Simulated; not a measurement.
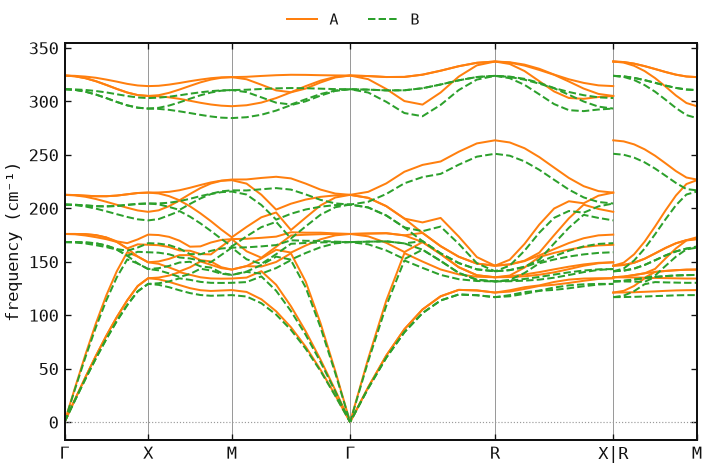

The figure compares two calculations of the phonon dispersion along Γ–X–M–Γ–R–X|R–M. The first is for AlCu₃, space group Pm-3m (No. 221).

The given structure:
```cif
data_structure
_symmetry_space_group_name_H-M 'P 1'
_symmetry_Int_Tables_number 1
_cell_length_a 3.5896
_cell_length_b 3.5896
_cell_length_c 3.5896
_cell_angle_alpha 90.000
_cell_angle_beta 90.000
_cell_angle_gamma 90.000
_cell_volume 46.25
loop_
_atom_site_label
_atom_site_type_symbol
_atom_site_fract_x
_atom_site_fract_y
_atom_site_fract_z
_atom_site_occupancy
Al1 Al 0.00000 0.00000 0.00000 1
Cu1 Cu 0.50000 0.50000 0.00000 1
Cu2 Cu 0.50000 0.00000 0.50000 1
Cu3 Cu 0.00000 0.50000 0.50000 1
```

Calculation: harmonic phonon frequencies at points of high symmetry, interpolated from the force constants of a q mesh with the long-range term in polar insulators, imaginary frequencies are negative; plane waves with PAW datasets, Γ-centred k mesh. Level: LDA, no spin polarisation.

```csv
setting,value
wave cutoff,420 eV
k mesh,12×12×12
occupations,Fermi–Dirac
smearing width,0.15 eV
pressure,0 GPa
phonon method,linear response
q mesh,2×2×2
```

In the second, the cell is compressed by 2.0 % in volume, to 11.33 Å³/atom.

> Which of A and B is the second calculation, and what did the change do?

A. The highest frequency on the path rises from 323.9 to 337.3 cm⁻¹ (+4.1 %) and the lowest frequency at R rises from 116.9 to 121.2 cm⁻¹ (+3.7 %). The shift of the highest frequency on the path amounts to a Grüneisen parameter of 2.01.

For both, limits of the calculation: levels loosely converged; metal sensitive to the k mesh; the branches are interpolated from a coarse 2×2×2 mesh of wave vectors.

Timing: of two timed runs behind this (LDA phonon), the shorter took 4.3 min of wall time and the longer 4.4 min, on 2 threads of Intel Xeon 6975P-C (Granite Rapids). Launch command: `dft run input.yaml --threads 2 --pin off --max-ram 6144MiB --backend cpu --events-out ev --progress --plain --runs-dir out`. The hosts were shared, so the times are rough. The program was a development build.
